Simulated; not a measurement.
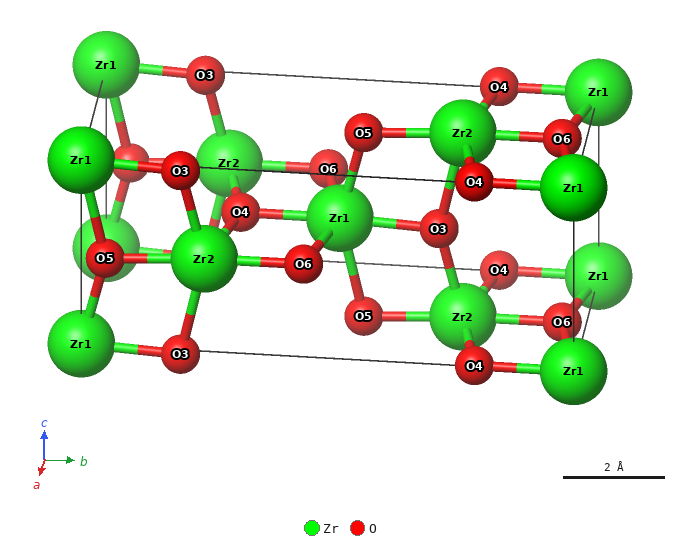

The structure (ball-and-stick view of the cell 2 times as large as that of the calculation, set on its symmetry axes, seen at an oblique angle; atoms are numbered from 1 in the order of the input). An atom can appear more than once, as a periodic image. Near neighbours in the periodic cell (some may lie outside the picture): Zr has 6 O at 1.99 to 2.23 Å; O has 3 Zr at 1.99 to 2.23 Å.

## Two runs on ZrO2

System: ZrO2 (Ima2, 6 atoms in the cell).
Method of run A: DFT PBEsol, scalar-relativistic, plane waves, PAW, PAW set soft_1, no spin polarisation.

The structure derives from a Materials Project entry. Text and figures count atoms from 1; the logs count them from 0 in places.

### Input, run A
```yaml
crystal:
  lattice:
    - [-2.0692819093, 2.0692819093, 4.9529108669]
    - [2.0692819093, -2.0692819093, 4.9529108669]
    - [2.0692819093, 2.0692819093, -4.9529108669]
  atoms:
    - { symbol: Zr, position: [0.0, 0.0033378139, 0.0033378139] }
    - { symbol: Zr, position: [0.75, 0.2533378139, 0.5033378139] }
    - { symbol: O, position: [0.7986360274, 0.7748277682, -0.0238082592] }
    - { symbol: O, position: [0.2013639726, 0.2061407051, 0.0047767325] }
    - { symbol: O, position: [0.9513639726, 0.4275557134, 0.4761917408] }
    - { symbol: O, position: [0.5486360274, 0.0534127599, 0.5047767325] }
basis:
  ecutwfc: 520.0
kpoints:
  mp_grid: { grid: [8, 8, 8] }
hamiltonian:
  xc: pbesol
  pseudopotentials: { kind: paw, paw: { folder: soft_1 } }
scf:
  occupations: { method: gaussian, width: 0.05 }
output:
  forces: true
  stress: true
  eigenvalues: true
```

Command:
```bash
dft run input.yaml --threads 2 --pin off --max-ram 4096MiB --backend cpu --events-out ev --progress --plain --runs-dir out
```

Hardware: 2 threads of Arm Neoverse N1, 98 GiB of memory available, shared host.

### Output, shortened to warnings, some set-up lines, iterations and results (run A)
```
Warning: [file] the record states the generating functional pbe (its physics header spells it `PBE`), which answers neither for hamiltonian.xc's functional nor for the pbesol family's — results may be inconsistent (PPs are generated against a specific XC)
Warning: [file] the record states the generating functional pbe (its physics header spells it `PBE`), which answers neither for hamiltonian.xc's functional nor for the pbesol family's — results may be inconsistent (PPs are generated against a specific XC)
Basis set: ecut = 520 eV, 2315 PW (Γ), exchange–correlation on 90×90×90 points (8 copies of the dense FFT grid, shifted against one another)
Symmetry: 4 space group operations
k-points: 95 of 512 (time reversal used)
Initial density: superposition of atomic densities (chi_scale 0.1, normalization cell, long waves kept (reshape's long-wave potential 0.00 eV rms))
[...]
SCF iter   1: F=—  HF=-10511.471545 eV  |F-HF|=—  |Δ(HF+E_count)|=         —  Δρ=5.49e-2  dr2=3.08e0  ethr=3.10e-3  ⟨swp⟩=5.9  Hψ=12232  notcnv=0
SCF iter   2: F=—  HF=-10510.885221 eV  |F-HF|=—  |Δ(HF+E_count)|=   5.86e-1  Δρ=3.10e-2  dr2=9.43e-1  ethr=3.10e-3  ⟨swp⟩=2.7  Hψ=5276  notcnv=0  defer=157
SCF iter   3: F=—  HF=-10510.715247 eV  |F-HF|=—  |Δ(HF+E_count)|=   1.70e-1  Δρ=1.70e-2  dr2=2.64e-1  ethr=1.97e-3  ⟨swp⟩=2.6  Hψ=4716  notcnv=0  defer=155
SCF iter   4: F=—  HF=-10510.665096 eV  |F-HF|=—  |Δ(HF+E_count)|=   5.02e-2  Δρ=4.07e-3  dr2=1.24e-2  ethr=5.51e-4  ⟨swp⟩=2.2  Hψ=5031  notcnv=0  defer=149
SCF iter   5: F=—  HF=-10510.673871 eV  |F-HF|=—  |Δ(HF+E_count)|=   8.78e-3  Δρ=6.63e-4  dr2=5.86e-4  ethr=2.58e-5  ⟨swp⟩=2.1  Hψ=4133  notcnv=0  defer=55
SCF iter   6: F=—  HF=-10510.674878 eV  |F-HF|=—  |Δ(HF+E_count)|=   1.01e-3  Δρ=1.76e-4  dr2=2.06e-5  ethr=1.22e-6  ⟨swp⟩=2.1  Hψ=4227  notcnv=0  defer=55
SCF iter   7: F=—  HF=-10510.674845 eV  |F-HF|=—  |Δ(HF+E_count)|=   3.30e-5  Δρ=1.80e-4  dr2=2.21e-5  ethr=4.30e-8  ⟨swp⟩=2.4  Hψ=5134  notcnv=0  defer=55
SCF iter   8: F=—  HF=-10510.674842 eV  |F-HF|=—  |Δ(HF+E_count)|=   3.26e-6  Δρ=2.87e-5  dr2=5.69e-7  ethr=4.30e-8  ⟨swp⟩=2.0  Hψ=4210  notcnv=0  defer=55
SCF iter   9: F=-10510.674842 eV  HF=-10510.674842 eV  |F-HF|=1.86e-8  |Δ(HF+E_count)|=   4.74e-7  Δρ=3.64e-6  dr2=1.13e-8  ethr=2.08e-10  ⟨swp⟩=9.3  Hψ=12937  notcnv=0
SCF 1 converged in 9 iterations: F = -10510.674842 eV  dr2 = 1.13e-8
SCF converged after 9 iterations
Free energy (F): -10510.674842 eV
Harris-Foulkes:  -10510.674842 eV  (|F-HF|=1.86e-8)
Internal energy: -10510.674842 eV  (E = F + TS)
E sigma→0 (E₀):  -10510.674842 eV
Fermi energy:    8.681857 eV
--- Per-component energies (eV) ---
  E_band       = -328.154990
  E_kinetic    = 1311.965541
  E_local      = -3309.315234  (includes V_loc(G=0)·N_el)
  E_nonlocal   = 358.811612
  E_hartree    = 1202.695533
  E_xc         = -593.191882
  E_vxc        = -731.529091  (∫ρ·V_xc dr)
  E_paw        = -6447.083555  (= ΣΔE_a)
  E_vpaw       = -363.479034  (= ΣTr[D̂ρ^β])
  E_aug_tail   = 0.000809  (compensation charges beyond the density's cutoff)
  E_ewald      = -3035.030259
  E_core_change = 0.472594  (= ΣΔE_core)
  E_smearing   = -0.000000  (= −TS)
  E_closure    = 0.000000  (closes the sum)
  Σ components = -10510.674842   (vs F -10510.674842, Δ=0.00e0)
--- Forces (eV/Å), atoms counted from 1 ---
  atom   1  Zr    -0.50771883     0.00000000     0.13853559
  atom   2  Zr    -0.50771883     0.00000000    -0.13853559
  atom   3  O      0.76757737     0.00000000    -1.79306825
  atom   4  O     -0.25989387     0.00000000     1.89404748
  atom   5  O      0.76757737     0.00000000     1.79306825
  atom   6  O     -0.25989387     0.00000000    -1.89404748
  max |Σ_I F_I| component: 7.07e-5 eV/Å
--- Stress (GPa, compression-positive) ---
       -1.952930       0.000000       0.000000
        0.000000      -4.908909       0.000000
        0.000000       0.000000      26.837024
  P = ⅓ Tr σ = 6.6584 GPa (66.584 kbar)
```

For run B the input was changed thus:
```diff
-    - [-2.0692819093, 2.0692819093, 4.9529108669]
-    - [2.0692819093, -2.0692819093, 4.9529108669]
-    - [2.0692819093, 2.0692819093, -4.9529108669]
+    - [-1.9993061926, 1.9993061926, 5.3257106096]
+    - [1.9993061926, -1.9993061926, 5.3257106096]
+    - [1.9993061926, 1.9993061926, -5.3257106096]
-basis:
-  ecutwfc: 520.0
+  symmetry: { detect: false }
+accuracy: medium
```

How does run B compare with run A?

With the same functional and potentials, run B lies 81.7 meV per atom lower (other lines of the input change too). The gap on the mesh goes from 3.66 to 4.03 eV. The pressure goes from 6.66 to 1.46 GPa. The largest force goes from 1.950 to 1.251 eV/Å. The volume per atom goes from 14.14 to 14.19 Å³. The number of SCF iterations is the same. The irreducible k-points go from 95 to 260. The plane waves at Γ go from 2315 to 1645. On the same kind of shared host run B took about 2.5 times as long.

### Output, shortened to warnings, some set-up lines, iterations and results (run B)
```
Warning: [file] the record states the generating functional pbe (its physics header spells it `PBE`), which answers neither for hamiltonian.xc's functional nor for the pbesol family's — results may be inconsistent (PPs are generated against a specific XC)
Warning: [file] the record states the generating functional pbe (its physics header spells it `PBE`), which answers neither for hamiltonian.xc's functional nor for the pbesol family's — results may be inconsistent (PPs are generated against a specific XC)
Basis set: ecut = 420 eV, 1645 PW (Γ), FFT grids on a1+a3, a2+a3, a3, exchange–correlation on 54×54×90 points (8 copies of the dense FFT grid, shifted against one another)
Symmetry: 1 space group operations
k-points: 260 of 512 (time reversal used)
Initial density: superposition of atomic densities (chi_scale 0.1, normalization cell, long waves kept (reshape's long-wave potential 0.00 eV rms))
[...]
SCF iter   1: F=—  HF=-10511.765888 eV  |F-HF|=—  |Δ(HF+E_count)|=         —  Δρ=5.19e-2  dr2=2.65e0  ethr=3.10e-3  ⟨swp⟩=5.7  Hψ=33284  notcnv=0
SCF iter   2: F=—  HF=-10511.331927 eV  |F-HF|=—  |Δ(HF+E_count)|=   4.34e-1  Δρ=3.03e-2  dr2=8.42e-1  ethr=3.10e-3  ⟨swp⟩=2.8  Hψ=14669  notcnv=0  defer=451
SCF iter   3: F=—  HF=-10511.210872 eV  |F-HF|=—  |Δ(HF+E_count)|=   1.21e-1  Δρ=1.76e-2  dr2=2.84e-1  ethr=1.75e-3  ⟨swp⟩=2.2  Hψ=11940  notcnv=0  defer=447
SCF iter   4: F=—  HF=-10511.155630 eV  |F-HF|=—  |Δ(HF+E_count)|=   5.52e-2  Δρ=3.76e-3  dr2=1.05e-2  ethr=5.91e-4  ⟨swp⟩=2.1  Hψ=13838  notcnv=0  defer=435
SCF iter   5: F=—  HF=-10511.164385 eV  |F-HF|=—  |Δ(HF+E_count)|=   8.75e-3  Δρ=6.38e-4  dr2=4.86e-4  ethr=2.19e-5  ⟨swp⟩=2.2  Hψ=11699  notcnv=0  defer=175
SCF iter   6: F=—  HF=-10511.165241 eV  |F-HF|=—  |Δ(HF+E_count)|=   8.56e-4  Δρ=1.38e-4  dr2=1.12e-5  ethr=1.01e-6  ⟨swp⟩=2.1  Hψ=11691  notcnv=0  defer=175
SCF iter   7: F=—  HF=-10511.165291 eV  |F-HF|=—  |Δ(HF+E_count)|=   4.98e-5  Δρ=2.51e-5  dr2=4.22e-7  ethr=2.34e-8  ⟨swp⟩=2.1  Hψ=13407  notcnv=0  defer=175
SCF iter   8: F=—  HF=-10511.165292 eV  |F-HF|=—  |Δ(HF+E_count)|=   9.24e-7  Δρ=2.62e-5  dr2=4.68e-7  ethr=2.08e-10  ⟨swp⟩=9.7  Hψ=37347  notcnv=0
SCF iter   9: F=-10511.165291 eV  HF=-10511.165291 eV  |F-HF|=1.37e-9  |Δ(HF+E_count)|=   8.15e-8  Δρ=4.33e-6  dr2=1.39e-8  ethr=2.08e-10  ⟨swp⟩=3.1  Hψ=29534  notcnv=0
SCF 1 converged in 9 iterations: F = -10511.165291 eV  dr2 = 1.39e-8
SCF converged after 9 iterations
Free energy (F): -10511.165291 eV
Harris-Foulkes:  -10511.165291 eV  (|F-HF|=1.37e-9)
Internal energy: -10511.165291 eV  (E = F + TS)
E sigma→0 (E₀):  -10511.165291 eV
Fermi energy:    8.850952 eV
--- Per-component energies (eV) ---
  E_band       = -327.251861
  E_kinetic    = 1308.527806
  E_local      = -3239.919166  (includes V_loc(G=0)·N_el)
  E_nonlocal   = 358.069879
  E_hartree    = 1169.640170
  E_xc         = -592.396229
  E_vxc        = -730.484858  (∫ρ·V_xc dr)
  E_paw        = -6446.473390  (= ΣΔE_a)
  E_vpaw       = -362.728896  (= ΣTr[D̂ρ^β])
  E_aug_tail   = 0.003052  (compensation charges beyond the density's cutoff)
  E_ewald      = -3069.090006
  E_core_change = 0.472594  (= ΣΔE_core)
  E_smearing   = -0.000000  (= −TS)
  E_closure    = -0.000000  (closes the sum)
  Σ components = -10511.165291   (vs F -10511.165291, Δ=0.00e0)
--- Forces (eV/Å), atoms counted from 1 ---
  atom   1  Zr    -1.01924913    -0.00000106     0.19562497
  atom   2  Zr    -1.01925838     0.00000179    -0.19562404
  atom   3  O      1.24464845    -0.00000000     0.12574958
  atom   4  O     -0.22542056    -0.00000072     0.00192598
  atom   5  O      1.24466207     0.00000012    -0.12575611
  atom   6  O     -0.22541998     0.00000082    -0.00192548
  max |Σ_I F_I| component: 3.75e-5 eV/Å
--- Stress (GPa, compression-positive) ---
        3.451275      -0.000000       0.000004
       -0.000000       0.277953       0.000002
        0.000004       0.000002       0.636935
  P = ⅓ Tr σ = 1.4554 GPa (14.554 kbar)
```

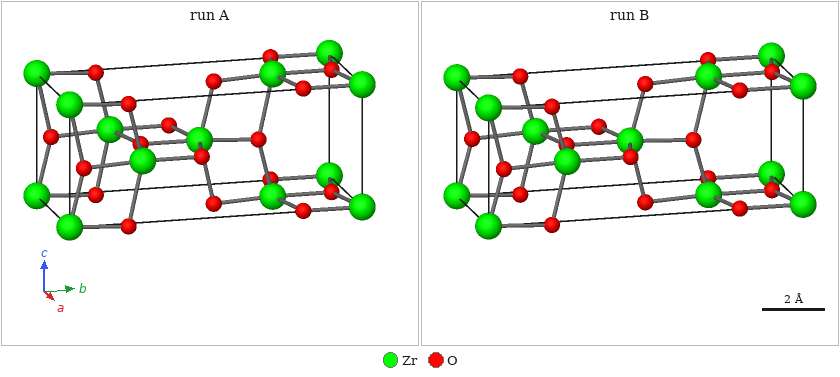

The two input geometries at one scale (ball-and-stick view of the cell 2 times as large as that of the calculation, set on its symmetry axes, seen slightly off an axis). The atoms keep their places relative to the cell (all moves are under 0.005 Å). Cell: a = c 4.139 → 3.999 Å (−3.4 %), b 9.906 → 10.651 Å (+7.5 %). Volume +0.4 %. Among the contacts that change: O–Zr 1.995 → 2.145 Å, O–Zr 2.234 → 2.171 Å, O–Zr 2.125 → 2.065 Å, O–Zr 2.015 → 1.960 Å.

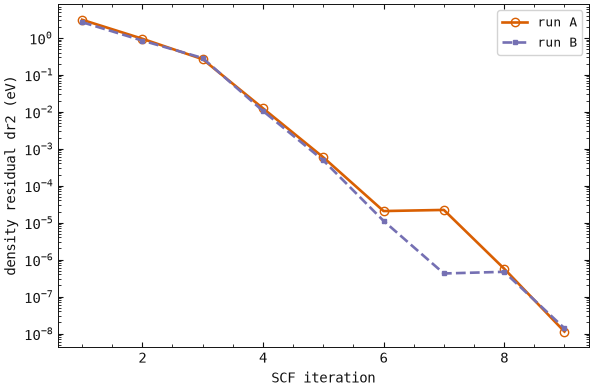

Convergence of the two runs: density residual dr2 against the SCF iteration. Run A takes 9 iterations in all, and run B takes 9.

### The two runs side by side

| quantity | run A | run B |
| --- | --- | --- |
| outcome | converged | converged |
| free energy per atom (eV) | −1751.7791 | −1751.8609 |
| gap on the mesh (eV) | 3.66 | 4.03 |
| pressure (GPa) | 6.66 | 1.46 |
| volume per atom (Å³) | 14.14 | 14.19 |
| largest force (eV/Å) | 1.950 | 1.251 |
| SCF iterations | 9 | 9 |
| irreducible k-points | 95 | 260 |
| plane waves at Γ | 2315 | 1645 |
| wall time (shared host) | 27 s | 68 s |

For both runs: Warnings: the PAW datasets were made with another functional.
